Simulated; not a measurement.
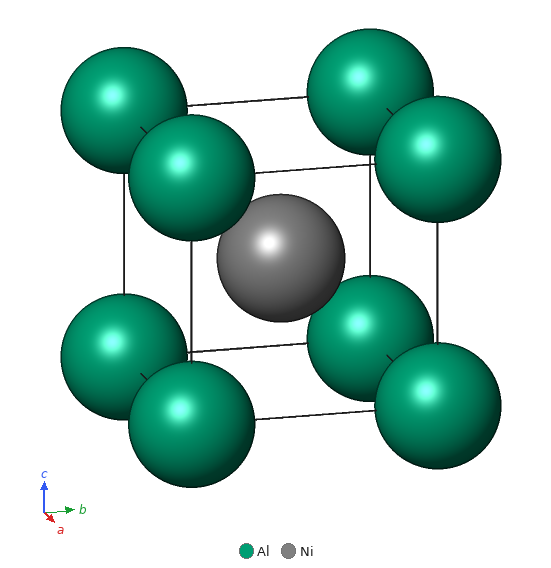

An orthographic spheres-only view of the structure, slightly off an axis. The parallelepiped is the unit cell. Cell: a = 2.86 Å, b = 2.86 Å, c = 2.87 Å, α = 90.00°, β = 90.00°, γ = 90.00°.

It goes back to a structure listed in the Materials Project. Earlier steps of the study may have refined or changed the cell and positions. It went into a calculation with the program.

Question: State composition, symmetry and coordination.

Answer: The structure is one of AlNi. Strictly the space group is P4/mmm (No. 123, within 0.01 Å). It is a distorted form of a primitive cubic structure, space group Pm-3m (No. 221) within 0.25 Å: caesium chloride (CsCl, B2) type. Content of the cell: 1 Al, 1 Ni (Z = 1). Around each Al lie eight Ni in a cubic arrangement at about 2.5 Å. Ni is linked to eight Al in a cubic arrangement at about 2.5 Å.

All computed values are from DFT PBEsol, scalar-relativistic, plane waves, PAW. Settings: a cutoff energy of 420 eV, Brillouin-zone sampling on a 16×16×14 mesh, Gaussian smearing of 0.1 eV, no spin polarisation (a spin-restricted run, not always the ground state).

Question: What is the electronic character?

Answer: No gap: in this calculation bands cross the Fermi level.

Question: Give the Bader charge of each element.

Answer: Al +1.75 e; Ni -1.75 e.

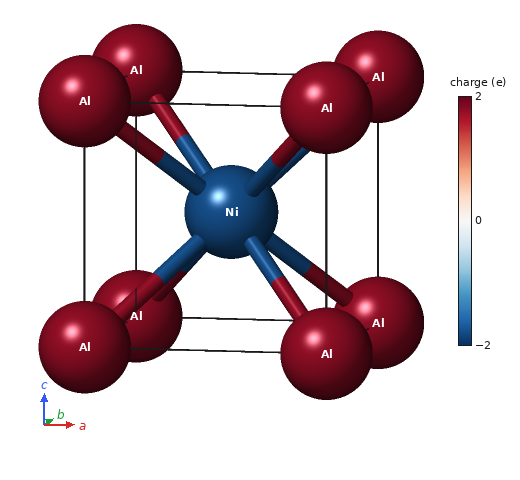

The atoms coloured by those charges. The run's cell of 2 atoms is drawn.

Question: Is this an equilibrium geometry for the method given?

Answer: Yes. All forces vanish to within 0.01 eV/Å. The pressure is 0.0 GPa, close to zero.

Run time: a run of the PBEsol single point behind this (2 atoms in its input) took 1.9 min (wall time) on one thread of Intel Xeon at 2.5 GHz (Skylake/Cascade Lake), with a peak memory of 0.67 GiB. The command was `dft run input.yaml --threads 1 --pin off --max-ram 2560MiB --backend cpu --events-out ev --progress --plain --runs-dir out`. The host was shared with other jobs. The program was a development build.
